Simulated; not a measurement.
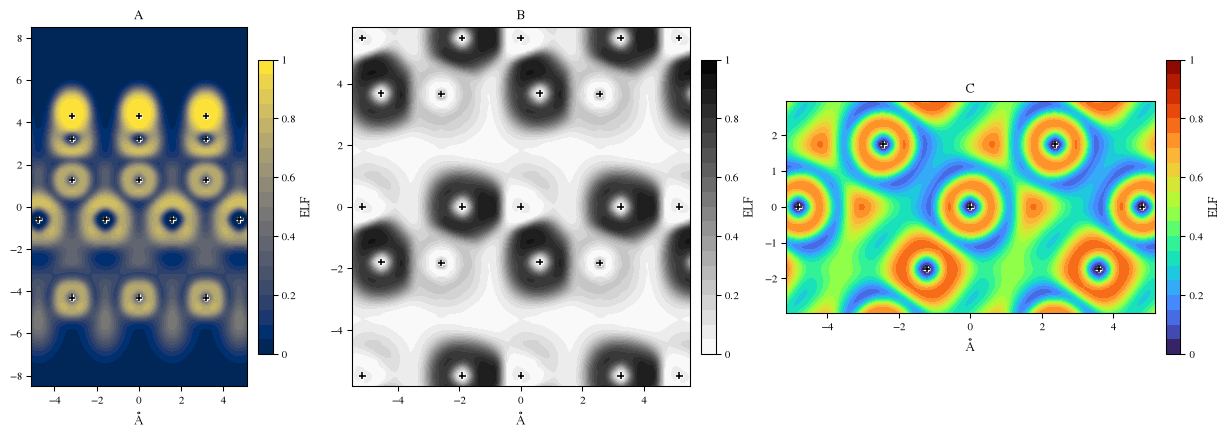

The ELF of 3 systems, each on a plane through atoms (crosses mark nuclei in the plane).

These are results of an electronic-structure code, DFT PBEsol, scalar-relativistic, plane waves, PAW, not measurements.

System 1: Mo3P3HC (slab), the (010) plane of the calculation cell, a cut from vacuum to vacuum. Relaxed with some atoms or directions held in place (force components of up to 1.9 eV/Å remain); computed without spin polarisation.

```
CELL_PARAMETERS angstrom
3.17414 0.00000 0.00000
0.00000 3.20623 0.00000
0.00000 0.00000 26.57892
ATOMIC_POSITIONS crystal
Mo 0.00000 0.50000 0.31980
P 0.50000 0.00000 0.35463
Mo 0.00000 0.00000 0.42427
P 0.50000 0.50000 0.45912
Mo 0.00000 0.50000 0.52968
P 0.50000 0.00000 0.57684
C 0.00000 0.50000 0.60267
H 0.00000 0.50000 0.64374
```

System 2: AlGa3N4, the (010) plane of the conventional cell. Space group Pm; a cell that goes back to a database of computed crystals (as listed there, or changed since), not necessarily the ambient phase.

```xyz
8
Lattice="5.1424 0.0000 0.0001 0.0000 3.1650 0.0000 -0.0036 0.0000 5.4785" Properties=species:S:1:pos:R:3 pbc="T T T"
Al    0.0007    1.5825    3.6561
Ga    2.5654    1.5825    1.8349
Ga    2.5632    0.0000    4.5558
Ga    5.1410    0.0000    0.9105
N     0.6142    1.5825    1.8633
N     0.6020    0.0000    4.5273
N     3.1899    0.0000    0.9107
N     3.2436    1.5825    3.6559
```

System 3: Ta2C, the (110) plane of the conventional cell. Space group P-3m1; changed on purpose from its base cell (strain -0.025 along x and y, -0.025 along z, atoms carried along); not relaxed (largest force 0.8 eV/Å); computed pressure about 26 GPa in this cell.

```cif
data_structure
_symmetry_space_group_name_H-M 'P 1'
_symmetry_Int_Tables_number 1
_cell_length_a 3.0179
_cell_length_b 3.0179
_cell_length_c 4.7981
_cell_angle_alpha 90.000
_cell_angle_beta 90.000
_cell_angle_gamma 120.000
_cell_volume 37.85
loop_
_atom_site_label
_atom_site_type_symbol
_atom_site_fract_x
_atom_site_fract_y
_atom_site_fract_z
_atom_site_occupancy
Ta1 Ta 0.33333 0.66667 0.25288 1
Ta2 Ta 0.66667 0.33333 0.74712 1
C1 C 0.00000 0.00000 0.00000 1
```

### Which map belongs to which system?

Panel A is system 1, Mo3P3HC: the plane holds Mo, P, C and H. C–H (1.09 Å): the ELF climbs to about 1 towards the hydrogen, as it does in any bond to H: a covalent bond by its length. Panel B is system 2, AlGa3N4: the plane holds Al, Ga and N. Al–N (1.89 Å): the ELF peaks at about 0.90 between the atoms: a polar covalent bond. Panel C is system 3, Ta2C: the plane holds Ta and C. Ta–C (2.12 Å): the ELF peaks at about 0.75 in the valence shell of C, 0.7 Å from its nucleus, and drops to about 0.25 between the two atoms.

Wall time of the runs: PBEsol single point (3 atoms), 2.3 s on 2 threads of AMD EPYC 9R45 (Zen 5); PBEsol relaxation (8 atoms), 31 s on 2 threads of AMD EPYC 9R45 (Zen 5); PBEsol cell relaxation (8 atoms), 52 s on 2 threads of AMD EPYC 7R13 (Zen 3). Launch command: `dft run input.yaml --threads 2 --pin off --max-ram 5120MiB --backend cpu --events-out ev --progress --plain --runs-dir out`. This isn't a like-for-like benchmark. The hosts were shared, and the program was a development build.
